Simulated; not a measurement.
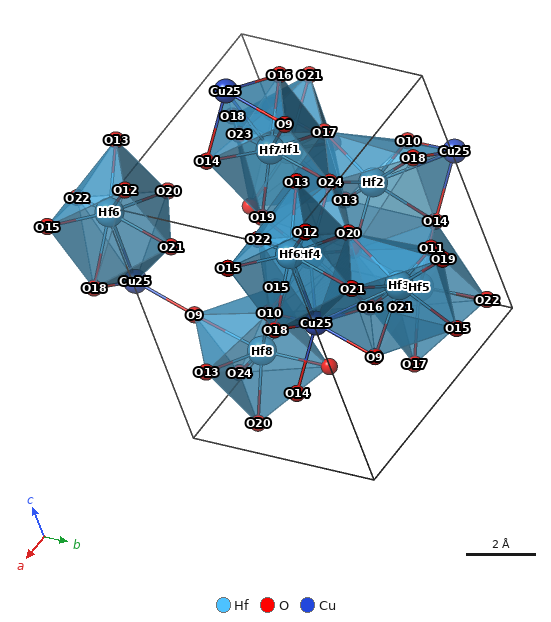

Figure 1. The structure as given in the input (polyhedral view of the cell of the calculation, seen at an oblique angle; polyhedra are completed across the faces of the cell; atoms are numbered from 1 in the order of the input). An atom can appear more than once, as a periodic image.

## Hf8CuO16: a changed input and its effect

System: Hf8CuO16 (defect cell, 25 atoms in the cell).
Method of the first run: DFT, PBE, plane waves, PAW, spin-polarised.

The structure derives from a Materials Project entry. Text and figures count atoms from 1; the logs count them from 0 in places.

**Input, the first run**
```yaml
crystal:
  lattice:
    - [7.208609557, 0.0, 0.0]
    - [0.0, -7.208609557, 0.0]
    - [-3.6043047785, 3.6043047785, -5.263967225]
  atoms:
    - { symbol: Hf, position: [0.0308507441, 0.052892357, 0.535627961] }
    - { symbol: Hf, position: [0.0232699725, 0.4779110447, 0.4639825895] }
    - { symbol: Hf, position: [0.5030145121, -0.0073603094, 0.4688949536] }
    - { symbol: Hf, position: [0.5235150014, 0.5500943302, 0.5387445872] }
    - { symbol: Hf, position: [0.0336450644, 0.5250321772, 0.0306527351] }
    - { symbol: Hf, position: [-0.0191482252, -0.0004127587, -0.0418568326] }
    - { symbol: Hf, position: [0.4823992983, 0.5043586893, -0.0499883593] }
    - { symbol: Hf, position: [0.5242019657, 0.029897126, 0.0298244785] }
    - { symbol: O, position: [0.6680497887, 0.8840238436, 0.264443133] }
    - { symbol: O, position: [0.6781673757, 0.3551762517, 0.365226424] }
    - { symbol: O, position: [0.1746794929, 0.864371039, 0.3627293702] }
    - { symbol: O, position: [0.1682174005, 0.3800979535, 0.2613477811] }
    - { symbol: O, position: [0.9057530376, 0.1163713797, 0.2357547141] }
    - { symbol: O, position: [0.8124614316, 0.5009935393, 0.1439124172] }
    - { symbol: O, position: [0.3086640587, -0.0029551724, 0.1396888621] }
    - { symbol: O, position: [0.3857891707, 0.6161648526, 0.2210116387] }
    - { symbol: O, position: [0.1088426339, 0.4075924995, 0.732761293] }
    - { symbol: O, position: [0.0687885496, 0.8364630151, 0.6683058701] }
    - { symbol: O, position: [0.5008710081, 0.3164161963, 0.6378445104] }
    - { symbol: O, position: [0.5935702821, 0.9206488816, 0.748982776] }
    - { symbol: O, position: [0.8807769197, 0.1676676256, 0.7661167105] }
    - { symbol: O, position: [0.8548100593, 0.6828465756, 0.87157999] }
    - { symbol: O, position: [0.3605640443, 0.1975603467, 0.8703492309] }
    - { symbol: O, position: [0.3813854286, 0.6621004253, 0.7631233198] }
    - { symbol: Cu, position: [0.7492565376, 0.7056249542, 0.4366608696], spin: 2.0 }
  host:
    lattice:
      - [3.6043047785, 0.0, 0.0]
      - [0.0, 3.6043047785, 0.0]
      - [0.0, 0.0, 5.263967225]
    atoms:
      - { symbol: Hf, position: [0.5, 0.5, 0.5] }
      - { symbol: Hf, position: [0.0, 0.0, 0.0] }
      - { symbol: O, position: [0.0, 0.5, 0.6932520973] }
      - { symbol: O, position: [0.5, 0.0, 0.8067479027] }
      - { symbol: O, position: [0.5, 0.0, 0.3067479027] }
      - { symbol: O, position: [0.0, 0.5, 0.1932520973] }
basis:
  ecutwfc: "51.4 Ry"
  xc_grid: 2
kpoints:
  mp_grid: { grid: [2, 2, 2], shift: [0.0, 0.0, 0.0] }
hamiltonian:
  xc: pbe
scf:
  occupations: { method: gaussian, width: 0.01 }
  mixing: { preconditioner: local_kerker }
output:
  forces: true
  eigenvalues: true
magnetization:
  spin_polarized: true
```

Launched with:
```bash
dft run input.yaml --threads 4 --pin off --max-ram 10240MiB --backend cpu --events-out ev --progress --plain --runs-dir out
```

Hardware: 4 threads of Arm Neoverse V2, 24 GiB of memory available, shared host.

**Output, shortened to warnings, some set-up lines, iterations and results (the first run)**
```
Basis set: ecut = 699.3326265218916 eV, 11435 PW (Γ), exchange–correlation on 128×128×128 points (8 copies of the dense FFT grid, shifted against one another)
Symmetry: 1 space group operations
k-points: 8
Initial density: superposition of atomic densities (chi_scale 0.1, normalization cell, long waves kept (reshape's long-wave potential 0.06 eV rms))
[...]
SCF iter   1: F=—  HF=-141518.654493 eV  |F-HF|=—  |Δ(HF+E_count)|=         —  Δρ=8.85e-2 (↑8.85e-2 ↓4.77e-2)  dr2=3.66e1  dr2_m=2.71e0  M=1.000 μB ∫|m|=1.272 μB  β_m=0.30  …
SCF iter   2: F=—  HF=-141514.803130 eV  |F-HF|=—  |Δ(HF+E_count)|=    3.85e0  Δρ=6.35e-2 (↑4.17e-2 ↓6.35e-2)  dr2=9.15e0  dr2_m=4.72e0  M=0.663 μB ∫|m|=0.724 μB  β_m=0.30  …
SCF iter   3: F=—  HF=-141513.396765 eV  |F-HF|=—  |Δ(HF+E_count)|=    1.41e0  Δρ=4.08e-2 (↑4.08e-2 ↓2.77e-2)  dr2=4.92e0  dr2_m=1.81e0  M=1.000 μB ∫|m|=1.059 μB  β_m=0.30  …
SCF iter   4: F=—  HF=-141512.320975 eV  |F-HF|=—  |Δ(HF+E_count)|=    1.08e0  Δρ=2.47e-2 (↑2.47e-2 ↓2.20e-2)  dr2=5.11e-1  dr2_m=1.26e0  M=0.998 μB ∫|m|=1.038 μB  β_m=0.30  …
SCF iter   5: F=—  HF=-141512.411794 eV  |F-HF|=—  |Δ(HF+E_count)|=   9.08e-2  Δρ=2.37e-2 (↑1.31e-2 ↓2.37e-2)  dr2=2.54e-1  dr2_m=8.23e-1  M=0.997 μB ∫|m|=1.027 μB  β_m=0.30  …
[... 9 lines ...]
SCF iter  15: F=—  HF=-141512.543756 eV  |F-HF|=—  |Δ(HF+E_count)|=   2.02e-6  Δρ=6.41e-6 (↑6.41e-6 ↓5.54e-6)  dr2=1.35e-7  dr2_m=1.20e-8  M=1.000 μB ∫|m|=1.032 μB  β_m=0.85  …
SCF iter  16: F=—  HF=-141512.543756 eV  |F-HF|=—  |Δ(HF+E_count)|=   1.36e-7  Δρ=3.78e-6 (↑3.78e-6 ↓2.62e-6)  dr2=5.48e-8  dr2_m=3.64e-9  M=1.000 μB ∫|m|=1.032 μB  β_m=0.90  …
SCF iter  17: F=—  HF=-141512.543756 eV  |F-HF|=—  |Δ(HF+E_count)|=  4.66e-10  Δρ=8.59e-7 (↑4.75e-7 ↓8.59e-7)  dr2=2.06e-9  dr2_m=5.34e-10  M=1.000 μB ∫|m|=1.032 μB  β_m=0.89 …
SCF iter  18: F=-141512.543756 eV  HF=-141512.543756 eV  |F-HF|=6.98e-10  |Δ(HF+E_count)|=  2.04e-10  Δρ=3.79e-7 (↑2.83e-7 ↓3.79e-7)  dr2=6.38e-10  dr2_m=4.26e-11  M=1.000 μB …
SCF 1 converged in 18 iterations: F = -141512.543756 eV  dr2 = 6.38e-10
SCF converged after 18 iterations
Magnetization: 1.0000 μB (162.0000 up, 161.0000 down)
Absolute magnetization: 1.0475 μB (∫|ρ↑−ρ↓|, with the PAW one-centre terms)
Spin contamination: 0.0018 ħ² per cell (⟨S²⟩ above its minimum at these occupations)
Per-site moments (μB) at R_I (Å): [(0.002061135907993985, 0.8378206578444003), (0.001084005726856582, 0.8543669734438131), (0.020986682242578384, 0.840988705567373), (0.07491433074904931, 0.8721835834724042), (0.015309471389462915, 0.8394099511152275), (0.04602495411101929, 0.8539345466319778), …
Free energy (F): -141512.543756 eV
Harris-Foulkes:  -141512.543756 eV  (|F-HF|=6.98e-10)
Internal energy: -141512.543756 eV  (E = F + TS)
E sigma→0 (E₀):  -141512.543756 eV
Fermi energy:    18.829394 eV
--- Per-component energies (eV) ---
  E_band       = 29.923004
  E_kinetic    = 6487.748674
  E_local      = -51484.096350  (includes V_loc(G=0)·N_el)
  E_nonlocal   = -8770.598174
  E_hartree    = 23598.737659
  E_xc         = -3674.568523
  E_vxc        = -3758.110452  (∫ρ·V_xc dr)
  E_paw        = -59620.408095  (= ΣΔE_a)
  E_vpaw       = 10357.501042  (= ΣTr[D̂ρ^β])
  E_aug_tail   = 0.004124  (compensation charges beyond the density's cutoff)
  E_ewald      = -48049.363072
  E_smearing   = -0.000000  (= −TS)
  E_closure    = -0.000000  (closes the sum)
  Σ components = -141512.543756   (vs F -141512.543756, Δ=0.00e0)
--- Forces (eV/Å), atoms counted from 1 ---
  atom   1  Hf     0.00068581    -0.00046991     0.00110372
  atom   2  Hf    -0.00484895    -0.00289995    -0.00087768
  atom   3  Hf     0.00094766     0.00021528     0.00152215
  atom   4  Hf    -0.00438126     0.00276198     0.00040388
  atom   5  Hf     0.00159716     0.00332070    -0.00456292
  atom   6  Hf    -0.00096229    -0.00221546     0.00073593
  atom   7  Hf    -0.00282569     0.00074256    -0.00288142
[...]
```

For the second run the input was changed thus:
```diff
-    - { symbol: Cu, position: [0.7492565376, 0.7056249542, 0.4366608696], spin: 2.0 }
+    - { symbol: Cu, position: [0.7492565376, 0.7056249542, 0.4366608696], spin: 3.0 }
-  ecutwfc: "51.4 Ry"
+  ecutwfc: 420
-  mixing: { preconditioner: local_kerker }
+  initial_density: { chi_scale: 0.3 }
```

Predict how the results change.

With the same functional and potentials, the second run lies 5.2 meV per atom higher (other lines of the input change too). The number of SCF iterations is the same. The plane waves at Γ go from 11435 to 5297. On the same kind of shared host the second run took about 0.57 times as long.

**Output, shortened to warnings, some set-up lines, iterations and results (the second run)**
```
Basis set: ecut = 420 eV, 5297 PW (Γ), exchange–correlation on 100×100×100 points (8 copies of the dense FFT grid, shifted against one another)
Symmetry: 1 space group operations
k-points: 8
Initial density: superposition of atomic densities (chi_scale 0.3, normalization cell, long waves kept (reshape's long-wave potential 0.17 eV rms))
[...]
SCF iter   1: F=—  HF=-141959.858532 eV  |F-HF|=—  |Δ(HF+E_count)|=         —  Δρ=4.47e-1 (↑4.47e-1 ↓4.43e-1)  dr2=2.78e3  dr2_m=1.60e1  M=0.518 μB ∫|m|=0.689 μB  β_m=0.30  …
SCF iter   2: F=—  HF=-141550.563867 eV  |F-HF|=—  |Δ(HF+E_count)|=    4.09e2  Δρ=1.08e-1 (↑1.08e-1 ↓9.91e-2)  dr2=1.23e2  dr2_m=8.04e0  M=0.748 μB ∫|m|=0.838 μB  β_m=0.30  …
SCF iter   3: F=—  HF=-141522.139663 eV  |F-HF|=—  |Δ(HF+E_count)|=    2.84e1  Δρ=6.57e-2 (↑6.57e-2 ↓6.12e-2)  dr2=3.48e1  dr2_m=4.51e0  M=0.817 μB ∫|m|=0.881 μB  β_m=0.30  …
SCF iter   4: F=—  HF=-141512.080798 eV  |F-HF|=—  |Δ(HF+E_count)|=    1.01e1  Δρ=3.93e-2 (↑3.93e-2 ↓3.78e-2)  dr2=4.62e0  dr2_m=2.49e0  M=0.982 μB ∫|m|=1.042 μB  β_m=0.30  …
SCF iter   5: F=—  HF=-141512.044178 eV  |F-HF|=—  |Δ(HF+E_count)|=   3.66e-2  Δρ=2.90e-2 (↑2.57e-2 ↓2.90e-2)  dr2=1.31e0  dr2_m=1.45e0  M=0.990 μB ∫|m|=1.026 μB  β_m=0.30  …
[... 9 lines ...]
SCF iter  15: F=—  HF=-141512.414496 eV  |F-HF|=—  |Δ(HF+E_count)|=   1.97e-6  Δρ=2.08e-5 (↑2.08e-5 ↓1.88e-5)  dr2=3.40e-6  dr2_m=8.70e-9  M=1.000 μB ∫|m|=1.032 μB  β_m=0.77  …
SCF iter  16: F=—  HF=-141512.414496 eV  |F-HF|=—  |Δ(HF+E_count)|=   5.08e-7  Δρ=4.50e-6 (↑2.76e-6 ↓4.50e-6)  dr2=9.93e-8  dr2_m=5.62e-9  M=1.000 μB ∫|m|=1.032 μB  β_m=0.88  …
SCF iter  17: F=—  HF=-141512.414496 eV  |F-HF|=—  |Δ(HF+E_count)|=   5.30e-8  Δρ=2.75e-6 (↑2.14e-6 ↓2.75e-6)  dr2=4.77e-8  dr2_m=4.66e-10  M=1.000 μB ∫|m|=1.032 μB  β_m=0.84 …
SCF iter  18: F=-141512.414496 eV  HF=-141512.414496 eV  |F-HF|=2.13e-8  |Δ(HF+E_count)|=   1.78e-9  Δρ=1.08e-6 (↑1.05e-6 ↓1.08e-6)  dr2=1.03e-8  dr2_m=1.17e-10  M=1.000 μB …
SCF 1 converged in 18 iterations: F = -141512.414496 eV  dr2 = 1.03e-8
SCF converged after 18 iterations
Magnetization: 1.0000 μB (162.0000 up, 161.0000 down)
Absolute magnetization: 1.0474 μB (∫|ρ↑−ρ↓|, with the PAW one-centre terms)
Spin contamination: 0.0018 ħ² per cell (⟨S²⟩ above its minimum at these occupations)
Per-site moments (μB) at R_I (Å): [(0.0020605535768550465, 0.8378206578444003), (0.0010846517259715809, 0.8543669734438131), (0.020979548835162523, 0.840988705567373), (0.07488144355759324, 0.8721835834724042), (0.015309527216102146, 0.8394099511152275), (0.04598891780753049, 0.8539345466319778), …
Free energy (F): -141512.414496 eV
Harris-Foulkes:  -141512.414496 eV  (|F-HF|=2.13e-8)
Internal energy: -141512.414496 eV  (E = F + TS)
E sigma→0 (E₀):  -141512.414496 eV
Fermi energy:    18.829392 eV
--- Per-component energies (eV) ---
  E_band       = 31.472821
  E_kinetic    = 6490.484943
  E_local      = -51482.129005  (includes V_loc(G=0)·N_el)
  E_nonlocal   = -8776.278586
  E_hartree    = 23596.863103
  E_xc         = -3675.238962
  E_vxc        = -3758.962183  (∫ρ·V_xc dr)
  E_paw        = -59616.792657  (= ΣΔE_a)
  E_vpaw       = 10364.588705  (= ΣTr[D̂ρ^β])
  E_aug_tail   = 0.039739  (compensation charges beyond the density's cutoff)
  E_ewald      = -48049.363072
  E_smearing   = -0.000000  (= −TS)
  E_closure    = -0.000000  (closes the sum)
  Σ components = -141512.414496   (vs F -141512.414496, Δ=0.00e0)
--- Forces (eV/Å), atoms counted from 1 ---
  atom   1  Hf     0.00342622    -0.00020024     0.00155857
  atom   2  Hf    -0.00334654    -0.00184105    -0.00084330
  atom   3  Hf    -0.00077750    -0.00272102     0.00006576
  atom   4  Hf    -0.00299819     0.00361031     0.00146903
  atom   5  Hf     0.00131811     0.00104248    -0.00343636
  atom   6  Hf    -0.00036605    -0.00090988    -0.00061585
  atom   7  Hf    -0.00037655     0.00076882    -0.00153631
[...]
```

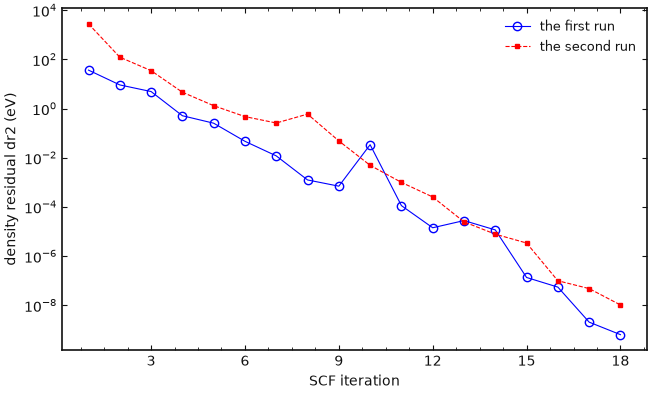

Figure 2. Convergence of the two runs: density residual dr2 against the SCF iteration. The first run takes 18 iterations in all, and the second run takes 18.

**The two runs side by side**

| quantity | the first run | the second run |
| --- | --- | --- |
| outcome | converged | converged |
| free energy per atom (eV) | −5660.5018 | −5660.4966 |
| gap on the mesh (eV) | 0.20 | 0.20 |
| net moment of the cell (μB) | 1.00 | 1.00 |
| absolute moment of the cell (μB) | 1.05 | 1.05 |
| largest force (eV/Å) | 0.006 | 0.005 |
| SCF iterations | 18 | 18 |
| irreducible k-points | 8 | 8 |
| plane waves at Γ | 11435 | 5297 |
| wall time (shared host) | 60 s | 34 s |

For both runs: The mesh needn't hold the band edges, so the true gap of this method can differ. Semilocal DFT without U tends to delocalise the d electrons of such compounds and to underestimate the gap. Spin–orbit coupling is left out, which matters for Hf. The k-point mesh may be coarse for a cell of this size, so the results may not be converged.
